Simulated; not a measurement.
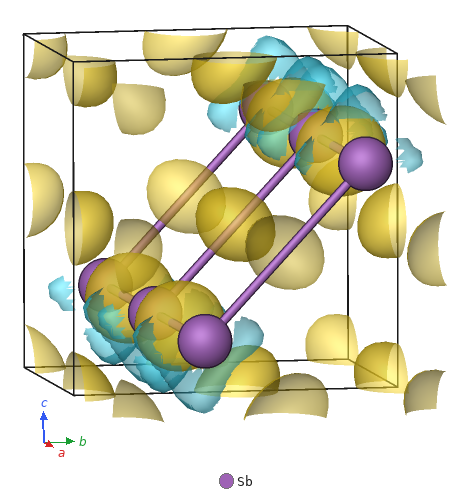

*Sb. Density of the crystal less the sum of free-atom densities: yellow surfaces at +0.02 and cyan ones at −0.02 e/Å³, in the conventional cell, repeated, seen slightly off an axis (the regions close to the nuclei are left out). Cores are masked to 0.9 Å (Sb).*

Space group P2_1/m. No gap opens at this level; semilocal functionals can close small gaps. The cell comes from a database of computed structures, not from a measurement.

Level of theory: DFT PBE, scalar-relativistic, plane waves, PAW.

The plotted fields are those of the smooth pseudo-waves, so they aren't physical inside the PAW spheres.

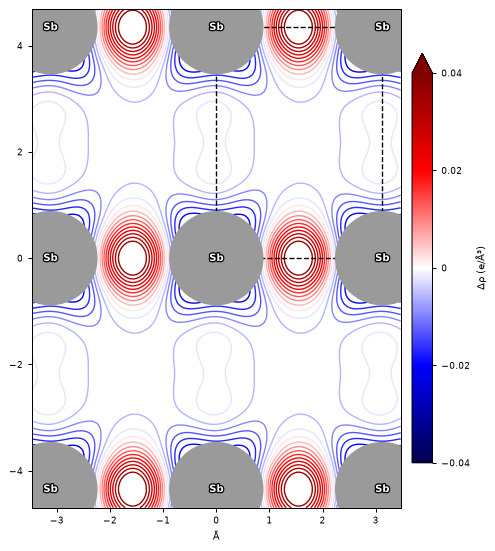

The same field as a map on the (001) plane of the conventional cell, with grey discs over the atomic cores.

Read the map: where is density gained and where lost?

Sb–Sb (3.04 Å): Δρ is +0.06 e/Å³ at the midpoint. Over the whole cell, outside the masked cores, the largest gain, 0.06 e/Å³, lies 1.5 Å from an antimony nucleus, and the largest loss lies at the edge of the masked core of Sb. The rearranged charge, half the integral of |Δρ|, is about 0.13 e an atom.

Metal or insulator at this level?

It is metallic at this level of theory.

The run behind this (2 atoms in its input) took 46 s of wall time on one thread of Arm Neoverse N1, with a peak memory of 0.46 GiB. The command was `dft run input.yaml --threads 1 --pin off --max-ram 2560MiB --backend cpu --events-out ev --progress --plain --runs-dir out`. The host was shared, and the program was a development build.
